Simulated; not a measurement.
System: NaGdSe₂, space group R-3m, 4 atoms in the primitive cell.

Space group R-3m:H (No. 166). a = 4.171 Å, b = 4.171 Å, c = 20.737 Å, α = 90.00°, β = 90.00°, γ = 120.00°
```tsv
atom	site	symmetry	x	y	z
Gd	3a	-3m	0.0000	0.0000	0.0000
Se	6c	3m	0.3333	0.6667	0.9221
Na	3b	-3m	0.6667	0.3333	0.8333
```

Level of theory: PBEsol, built-in PAW, collinear spin, ferromagnetic start, no spin-orbit coupling, 8×8×8 k mesh, 420 eV cutoff, Fermi-Dirac smearing of 0.05 eV.

What does the calculation give for the electronic structure? The path is Γ–L–B1|B–Z–Γ–X|Q–F–P1–Z|L–P.

The material is gapped. The gap along this path is 1.27 eV and indirect, from the valence-band top at Γ to the conduction-band bottom at Z; the smallest direct gap within one spin is 1.66 eV, at Γ. The top filled level has spin up and the bottom empty one spin down. The two spin channels differ: the cell has a net moment of 7.0 μB, with spin up in the majority.

The run ends ferromagnetic, with 7.00 μB a cell. Spin-orbit coupling is left out, which matters for Gd and Se. The magnetic state is the one that this start led to; another may lie lower. The PAW data sets were made with another functional. Semilocal functionals put the empty 4f levels of Gd too low. LDA, GGA and most meta-GGA functionals understate gaps. The cell comes from a database of computed structures, and whether it is the stable form of this composition wasn't checked. In reduced coordinates of the cell that was run, L is (0.5, 0, 0), B1 is (0.5, 0.187, −0.187), B is (0.813, 0.5, 0.187), Z is (0.5, 0.5, 0.5), X is (0.343, 0, −0.343), Q is (0.657, 0.343, 0), F is (0.5, 0.5, 0), P1 is (0.657, 0.657, 0.187) and P is (0.813, 0.343, 0.343).

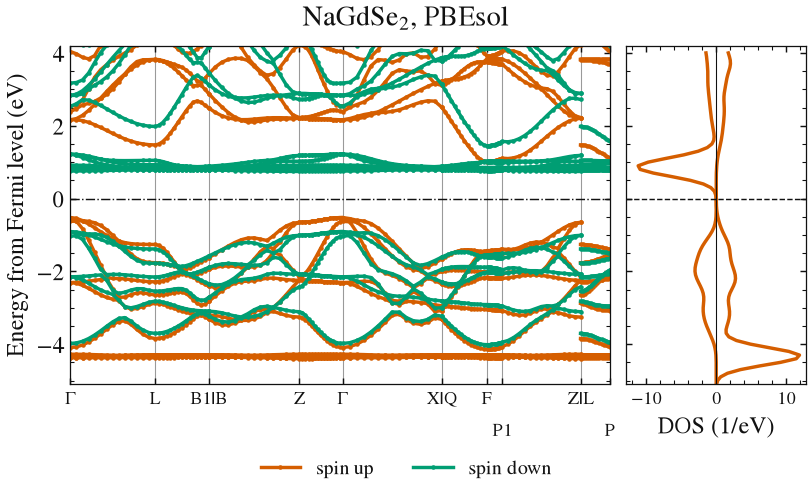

Band structure and density of states. Energies are counted from the Fermi level. Spin-down states are drawn negative. The DOS curve is built from the levels of the k mesh with Gaussians 0.55 eV wide, which also blur the band edges; ripples of that width can come from the mesh.

Timing: a run of the PBEsol band structure behind this (4 atoms in its input) took 64 s (wall time) on one thread of Intel Xeon at 2.3 GHz, with a peak memory of 0.76 GiB. Launch command: `dft run input.yaml --threads 1 --pin off --max-ram 3584MiB --backend cpu --events-out ev --progress --plain --runs-dir out`. The host was shared with other jobs. The program was a development build.
